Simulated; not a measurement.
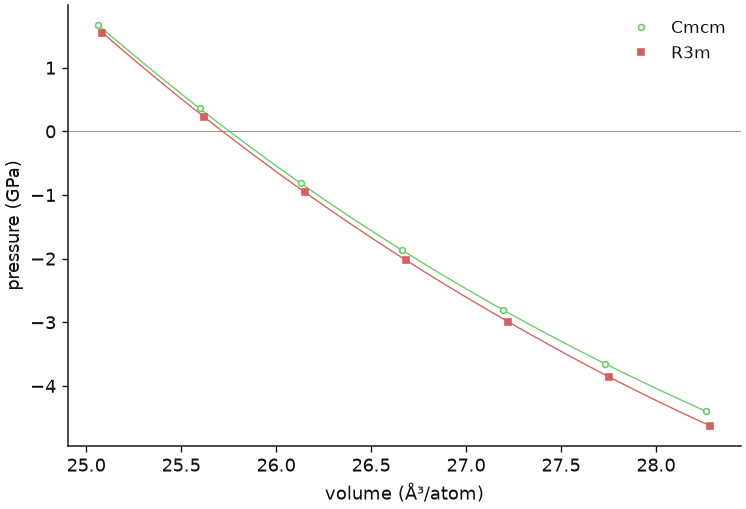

Calculation: plane-wave DFT, no spin polarisation; energies at scaled volumes of the given cell, shape and fractions fixed, counted from the fit's minimum, third-order Birch-Murnaghan fit. Level: PBEsol.

```json
{"setting": "occupations", "value": "Fermi–Dirac"}
{"setting": "smearing width", "value": "0.05 eV"}
{"setting": "potentials", "value": "built-in PAW"}
{"setting": "wave cutoff", "value": "420 eV"}
{"setting": "density cutoff", "value": "1680 eV"}
```

Pressure against volume, with one curve for each structure, for PbS.

Settings that differ: Cmcm: k mesh 7×7×6; R3m: k mesh 8×8×8.

The fitted equilibrium volumes, smallest first, are R3m 25.717, Cmcm 25.753 Å³/atom. The fitted bulk moduli, smallest first, are Cmcm 58.0, R3m 59.3 GPa. For Cmcm, the pressure falls from 1.67 GPa at volume 25.06 Å³/atom to −4.40 GPa at 28.26 Å³/atom, and changes sign near 25.76 Å³/atom. For R3m, the pressure falls from 1.55 GPa at volume 25.08 Å³/atom to −4.63 GPa at 28.29 Å³/atom, and changes sign near 25.72 Å³/atom.

Keep in mind: spin-orbit coupling left out, heavy elements; the atomic fractions, and in a volume scan the shape, are frozen while scaling, which makes layered, chain and framework solids too stiff.

Timing: of two timed runs behind this (PBEsol equation of state; inputs of 2 to 4 atoms), the shorter took 22 s of wall time and the longer 64 s, on one thread of Intel Xeon at 2.3 GHz. The hosts were shared, so the times are rough. The program was a development build.
